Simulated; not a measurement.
System: CdTe, space group P6_3mc (No. 186).

The given structure:
```yaml
crystal:
  lattice:
    - [4.58439, 0.00000, 0.00000]
    - [-2.29219, 3.97019, 0.00000]
    - [0.00000, 0.00000, 7.51918]
  atoms:
    - { symbol: Cd, position: [0.33333, 0.66667, 0.00029] }
    - { symbol: Cd, position: [0.66667, 0.33333, 0.50029] }
    - { symbol: Te, position: [0.33333, 0.66667, 0.37471] }
    - { symbol: Te, position: [0.66667, 0.33333, 0.87471] }
```

Computed with an electronic-structure code: energy, stress and cell of a relaxed crystal along a series of strains, atoms and what the cell freedom names relaxed within the symmetry; stress is positive in compression; plane waves with PAW datasets, Γ-centred k mesh; energies extrapolated to zero smearing. Level: PBEsol, no spin polarisation.

```json
{"setting": "wave cutoff", "value": "420 eV"}
{"setting": "k mesh", "value": "6×6×4"}
{"setting": "occupations", "value": "Gaussian"}
{"setting": "smearing width", "value": "0.02 eV"}
{"setting": "strain kind", "value": "isotropic"}
{"setting": "cell freedom", "value": "cell held, all vectors scaled"}
```

Predict the energy change, stress zz and band gap against strain. The strain takes the values −6, −4, −2, 0, 2, 4, 6 %.

The energy rises on both sides of the starting structure, which is therefore the lowest of these points. The energy change is 178 meV/atom at strain −6 % and 115 meV/atom at 6 %; the lowest computed point is at strain 0 % (0 meV/atom), and no other minimum shows. The stress zz falls from 12.08 GPa at strain −6 % to −4.80 GPa at 6 %, and changes sign near 0 %. The band gap stays open and runs from 1.269 eV at strain −6 % to 0.194 eV at 6 %.

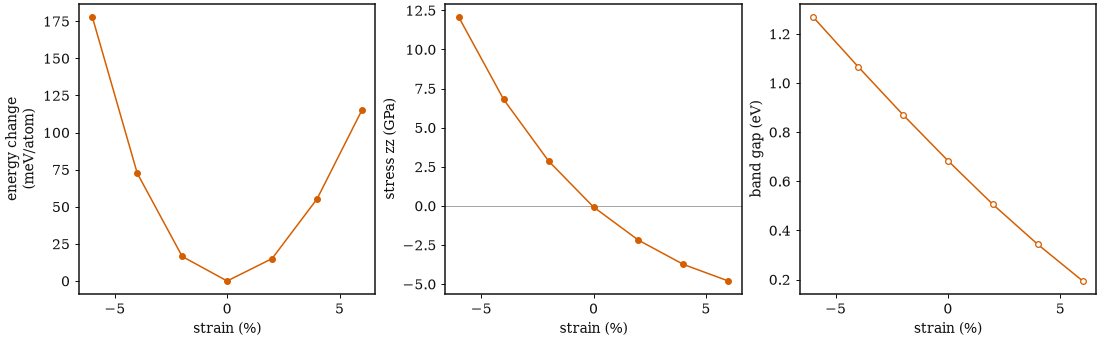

Note: a crossing between the sampled k points may be missed; coarse k mesh.

Wall time of the runs with 4 atoms in the input: PBEsol relaxation (6 runs), 8.6 to 12 s each on one thread of Intel Xeon 6975P-C (Granite Rapids); PBEsol single point, 12 s on one thread of Arm Neoverse V1. Launch command: `dft run input.yaml --threads 1 --pin off --max-ram 2560MiB --backend cpu --events-out ev --progress --plain --runs-dir out`. Each time covers all that its run computed. The hosts were shared with other jobs. The program was a development build.
